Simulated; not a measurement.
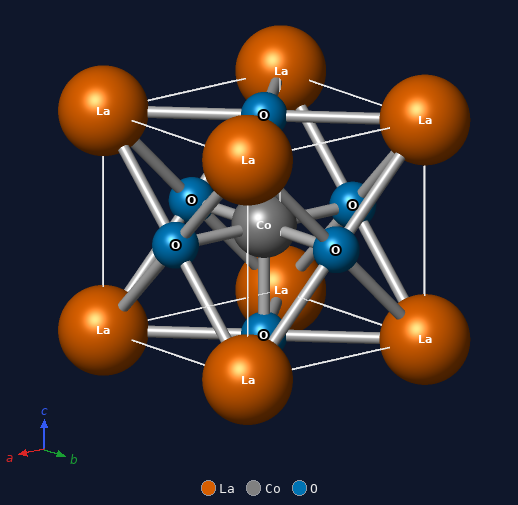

Drawn in the ball-and-stick manner and seen from a general direction. The edges of the conventional unit cell are marked.

Lattice parameters: a = 3.82 Å, b = 3.82 Å, c = 3.82 Å, α = 90.00°, β = 90.00°, γ = 90.00°.

> What ratio of elements does the structure have?

LaCoO$_{3}$. The cell holds 1 La, 1 Co, 3 O, counting shared atoms by their share.

> Give the prototype.

Cubic perovskite.

> Is the bonded network molecular, chain-like, layered or three-dimensional?

The bonds build a three-dimensional framework.

Source of the structure: a structure as deposited in the Crystallography Open Database. Earlier steps of the study, as a rule a relaxation of our own, may have changed the cell and positions, so they can lie some per cent off the listed ones. A calculation with the program used it as input.

Time and hardware: the run behind this (10 atoms in its input) took 1.3 s (wall time) on 4 threads of Arm Neoverse V2, with a peak memory of 0.51 GiB. The host was shared with other jobs. The program was a development build.
